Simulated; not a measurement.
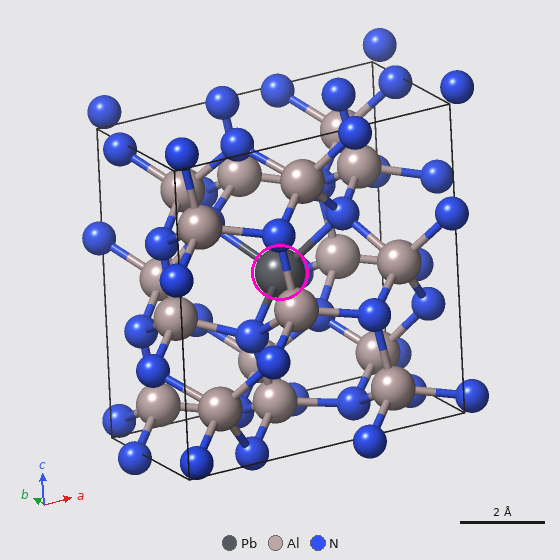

The structure above is drawn in ball-and-stick style and viewed slightly off an axis. The frame is the supercell; atoms at its boundary are shown with their periodic copies. The host is AlN, in a cell of 36 sites, and the cell is neutral. A ring marks the defect's site.

> Spot the defect.

Lead on an aluminium site (a substitutional impurity). It is bonded to four N in a tetrahedral arrangement at about 2.2 to 2.3 Å.

The numbers come from DFT PBE, scalar-relativistic, plane waves, PAW, using plane-wave cutoff 420 eV, a 2×2×2 grid in reciprocal space, Gaussian smearing of 0.02 eV, collinear spins.

> Is there a net spin in the supercell?

Yes, a net moment of 1.0 μB per cell in this solution.

The atoms were relaxed in the host's cell with DFT PBE, scalar-relativistic, plane waves, PAW.

Timing: the PBE relaxation behind this (36 atoms in its input) took 43 s of wall time on 8 threads of Arm Neoverse V1, with a peak memory of 1.2 GiB. The machine was shared, so the time is rough. The program was a development build.
